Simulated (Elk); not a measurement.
## Energy of CuI along an even scaling of the cell

System: CuI (F-43m, 2 atoms in the cell).
Method: Kohn-Sham DFT of a periodic cell, LDA, APW+lo converged, no spin polarisation (Elk 11.2.3 (patched build)).

The 7 runs differ only in the geometry, by an even scaling of the cell at fixed fractional positions. The structure derives from an entry of the Crystallography Open Database.

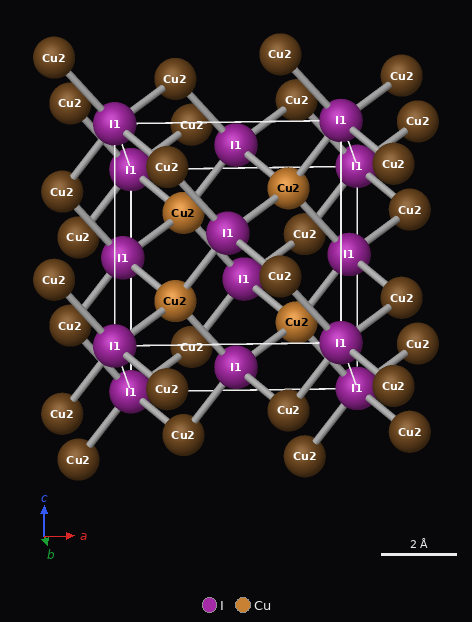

Figure 1. The structure of run 4 (ball-and-stick view of the cell 4 times as large as that of the calculation, set on its symmetry axes, seen at an oblique angle; neighbours outside the cell are drawn fainter; atoms are numbered from 1 in the order of the input). An atom can appear more than once, as a periodic image.

### The input (elk.in) of run 4
```
tasks
  0

xctype
  3

rgkmax
  10.0

gmaxvr
  20.0

lmaxapw
  10

lmaxo
  8

nrmtscf
  1.5

nxlo
  2

lorbcnd
  .true.

nempty
  8

epspot
  1e-06

epsengy
  1e-05

maxscl
  120

stype
  3

swidth
  0.001837466

tforce
  .true.

sppath
  './'

avec
  0.00000000000 5.72870474680 5.72870474680
  5.72870474680 0.00000000000 5.72870474680
  5.72870474680 5.72870474680 0.00000000000

atoms
  2
  'I.in'
  1
  0.0000000000 0.0000000000 0.0000000000   0.000 0.000 0.000
  'Cu.in'
  1
  0.7500000000 0.7500000000 0.7500000000   0.000 0.000 0.000

ngridk
  8 8 8
```

### Species file I.in of run 4
```
 'I'                                        : spsymb
 'iodine'                                   : spname
  -53.0000                                  : spzn
   231332.6972                              : spmass
  0.274721E-06    2.4200    38.8784    600    : rminsp, rmt, rmaxsp, nrmt
  17                                        : nstsp
   1   0   1   2.00000  T                   : nsp, lsp, ksp, occsp, spcore
   2   0   1   2.00000  T
   2   1   1   2.00000  T
   2   1   2   4.00000  T
   3   0   1   2.00000  T
   3   1   1   2.00000  T
   3   1   2   4.00000  T
   3   2   2   4.00000  T
   3   2   3   6.00000  T
   4   0   1   2.00000  T
   4   1   1   2.00000  T
   4   1   2   4.00000  T
   4   2   2   4.00000  F
   4   2   3   6.00000  F
   5   0   1   2.00000  F
   5   1   1   2.00000  F
   5   1   2   3.00000  F
   1                                        : apword
    0.1500   0  F                           : apwe0, apwdm, apwve
   0                                        : nlx
   5                                        : nlorb
   0   2                                    : lorbl, lorbord
    0.1500   0  F                           : lorbe0, lorbdm, lorbve
    0.1500   1  F
   1   2                                    : lorbl, lorbord
    0.1500   0  F                           : lorbe0, lorbdm, lorbve
    0.1500   1  F
   2   2                                    : lorbl, lorbord
    0.1500   0  F                           : lorbe0, lorbdm, lorbve
    0.1500   1  F
   2   2                                    : lorbl, lorbord
    0.1500   0  F                           : lorbe0, lorbdm, lorbve
   -1.8184   0  T
   0   2                                    : lorbl, lorbord
    0.1500   0  F                           : lorbe0, lorbdm, lorbve
   -0.6456   0  T
```

### Species file Cu.in of run 4
```
 'Cu'                                       : spsymb
 'copper'                                   : spname
  -29.0000                                  : spzn
   115837.2717                              : spmass
  0.371391E-06    2.2300    42.9740    500    : rminsp, rmt, rmaxsp, nrmt
  10                                        : nstsp
   1   0   1   2.00000  T                   : nsp, lsp, ksp, occsp, spcore
   2   0   1   2.00000  T
   2   1   1   2.00000  T
   2   1   2   4.00000  T
   3   0   1   2.00000  T
   3   1   1   2.00000  F
   3   1   2   4.00000  F
   3   2   2   4.00000  F
   3   2   3   6.00000  F
   4   0   1   1.00000  F
   1                                        : apword
    0.1500   0  F                           : apwe0, apwdm, apwve
   0                                        : nlx
   5                                        : nlorb
   0   2                                    : lorbl, lorbord
    0.1500   0  F                           : lorbe0, lorbdm, lorbve
    0.1500   1  F
   1   2                                    : lorbl, lorbord
    0.1500   0  F                           : lorbe0, lorbdm, lorbve
    0.1500   1  F
   2   2                                    : lorbl, lorbord
    0.1500   0  F                           : lorbe0, lorbdm, lorbve
    0.1500   1  F
   1   2                                    : lorbl, lorbord
    0.1500   0  F                           : lorbe0, lorbdm, lorbve
   -2.6152   0  T
   2   2                                    : lorbl, lorbord
    0.1500   0  F                           : lorbe0, lorbdm, lorbve
   -0.1918   0  T
```

Command:
```bash
OMP_NUM_THREADS=2 elk
```

Lattice vectors (Å) and fractional positions of run 4:
```
   0.000000    3.031500    3.031500
   3.031500    0.000000    3.031500
   3.031500    3.031500    0.000000
I   0.000000  0.000000  0.000000
Cu  0.750000  0.750000  0.750000
```

Run 5 has the same physical settings and fractional positions; its lattice vectors (Å) are:
```
   0.000000    3.051577    3.051577
   3.051577    0.000000    3.051577
   3.051577    3.051577    0.000000
```

### Results, with one run withheld

| run | volume per atom (Å³) | free energy per atom, from the lowest run given (meV) | gap on the mesh (eV) |
| --- | --- | --- | --- |
| 1 | 26.188 | 0.00 | 1.11 |
| 2 | 26.745 | 8.57 | 1.05 |
| 3 | 27.302 | 20.13 | 0.99 |
| 4 | 27.859 | 34.34 | 0.94 |
| 5 | 28.417 | ? | ? |
| 6 | 28.974 | 69.14 | 0.84 |
| 7 | 29.531 | 89.18 | 0.80 |

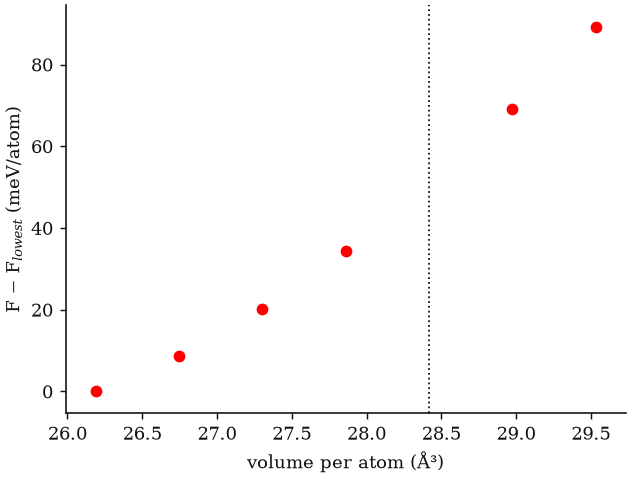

Figure 2. Free energy per atom of the runs given; the dotted line marks run 5.

Fit the runs given and predict run 5.

A cubic polynomial in V^(−2/3) (the Birch–Murnaghan form), fitted to the 6 runs given, misses them by at most 0.02 meV per atom. With x = V^(−2/3) − 0.10917 Å⁻², it reads F = 30.65 − 10123 x + 6.5984e+05 x² + 4.6041e+06 x³ (meV per atom). At run 5 it gives 50.78 meV per atom, and the run itself gives 50.75. The fit has no minimum inside this range. The gap on the mesh goes, without turning, from 1.11 eV in run 1 to 0.80 eV in run 7; run 5 has 0.89 eV. These are gaps of this functional on this mesh, which can miss the band edges; they aren't the measured gap.

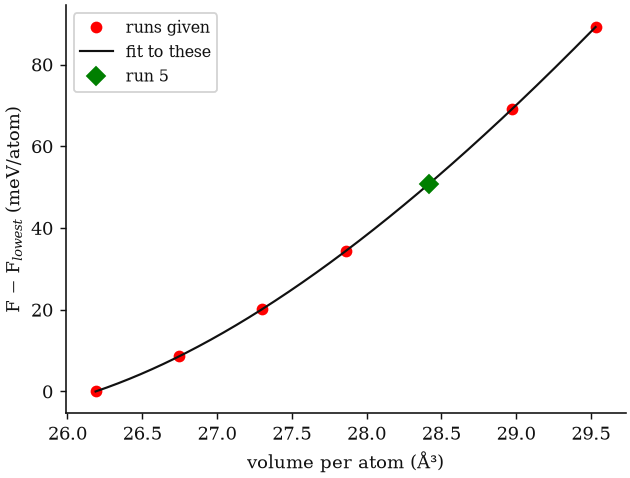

Figure 3. The fit and the withheld run.

### End of the output (run 5)
```
[...]
 core                        :    48.00000000
 valence                     :    34.00000000
 interstitial                :    3.801731110
 muffin-tins (core leakage)
  species : 1 (I)
   atom 1                    :    50.37821682     (  0.5902632225E-03)
  species : 2 (Cu)
   atom 1                    :    27.82005207     (  0.4368094636E-03)
 total in muffin-tins        :    78.19826889
 total calculated charge     :    81.99898791
 total charge                :    82.00000000
 error                       :   0.1012092911E-02

┌──────────────────────────────┐
│ Self-consistent loop stopped │
└──────────────────────────────┘

Warning : core states of species 1 leak from the muffin-tin :   0.5902632225E-03

Warning : core states of species 2 leak from the muffin-tin :   0.4368094636E-03

Wrote STATE.OUT

Forces :
 species :    1 (I)
  atom :    1
   Hellmann-Feynman          :     0.00000000    0.00000000    0.00000000
   IBS                       :    -0.00000000   -0.00000000    0.00000000
   total force               :    -0.00000000   -0.00000000    0.00000000
   total magnitude           :     0.00000000
 species :    2 (Cu)
  atom :    1
   Hellmann-Feynman          :     0.00000000    0.00000000   -0.00000000
   IBS                       :    -0.00000000   -0.00000000    0.00000000
   total force               :     0.00000000    0.00000000   -0.00000000
   total magnitude           :     0.00000000
```

The program warns: core states of species 1 leak from the muffin-tin; core states of species 2 leak from the muffin-tin.

Cost: 7 timed runs behind this (LDA equation of state; inputs of 2 atoms) took 2.2 to 2.7 min of wall time each (median 2.4 min), on 2 threads of Arm Neoverse V2. The hosts were shared with other jobs.
